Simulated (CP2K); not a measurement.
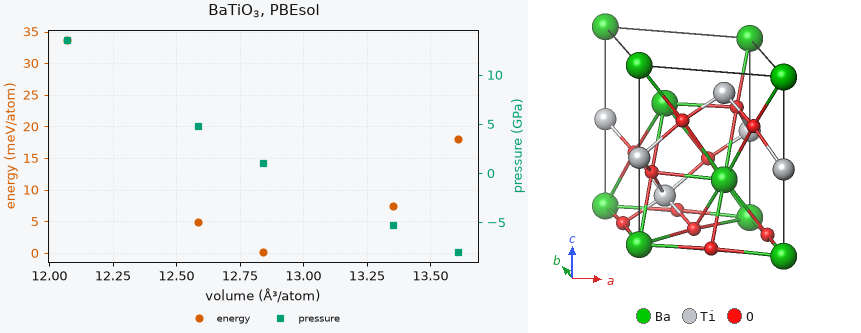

The plot gives the computed energy and pressure against volume for BaTiO₃, space group R3m (No. 160). The conventional cell is drawn beside the plot.

Cell as given: a = 4.004 Å, b = 4.004 Å, c = 4.004 Å, α = 89.84°, β = 89.84°, γ = 89.84°; 5 atoms.

How it was computed, with CP2K 2026.2: DFT in Gaussian orbitals with a plane-wave density, no spin polarisation; energies at scaled volumes of the given cell, shape and fractions fixed, counted from the fit's minimum, third-order Birch-Murnaghan fit. Level: PBEsol.

| setting | value |
| --- | --- |
| k mesh | 7×7×7 |
| occupations | Fermi–Dirac |
| smearing width | 0.05 eV |
| potentials | GTH PBE with UZH TZVP basis |
| density cutoff | 8163 eV |
| program settings | ngrids 4, basis sets Ba TZVP-MOLOPT-PBE-GTH-q10, basis sets Ti TZVP-MOLOPT-PBE-GTH-q12, basis sets O TZVP-MOLOPT-PBE-GTH-q6, cutoff ry 600 Ry |

The points at volume 12.33 Å³/atom and 13.10 Å³/atom are left out of the plot. What values does the calculation give there?

```json
{"volume (Å³/atom)": "12.33", "energy (meV/atom)": "15.72", "pressure (GPa)": "8.90"}
{"volume (Å³/atom)": "13.10", "energy (meV/atom)": "1.30", "pressure (GPa)": "-2.29"}
```

Note: the atomic fractions, and in a volume scan the shape, are frozen while scaling, which makes layered, chain and framework solids too stiff.

Run time: the PBEsol equation of state behind this (5 atoms in its input) took 9.4 min on 4 threads of AMD EPYC 7R43 (Zen 3). The host was shared with other jobs, which can slow a run.
